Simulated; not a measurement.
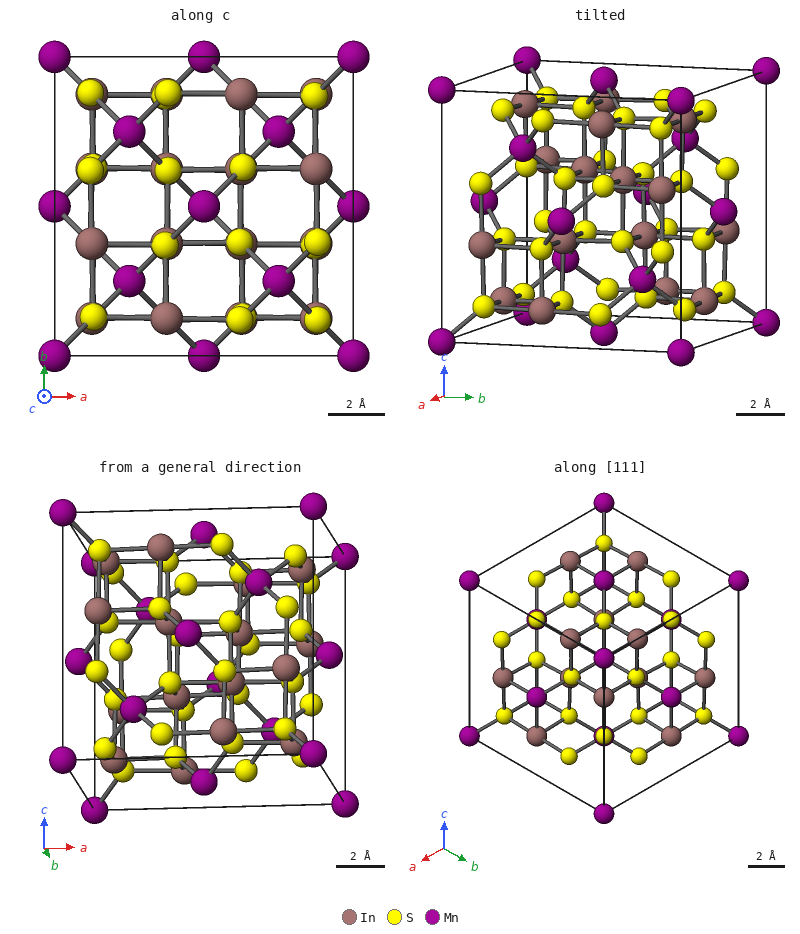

Drawn in the ball-and-stick manner and seen along the c axis, slightly off an axis, from a general direction and along [111]. The conventional unit cell is drawn as a box.

The composition is MnIn₂S₄.

### To which structure type does it belong?

Spinel.

### Which atoms are bonded to In?

Each In has six S in an octahedral arrangement at about 2.6 Å.

### What are the neighbours of S?

Three In and one Mn (about 2.6 Å to In, 2.4 Å to Mn).

### Describe the connectivity.

The bonds build a three-dimensional framework.

The cell started as a structure as deposited in the Crystallography Open Database. Earlier steps of the study may have refined or changed the cell and positions. An electronic-structure calculation with the program was run on it.

Timing: the run behind this (14 atoms in its input) needed 12 s of wall time on 2 threads of Arm Neoverse V2, with a peak memory of 0.81 GiB. The host was shared, and the program was a development build.
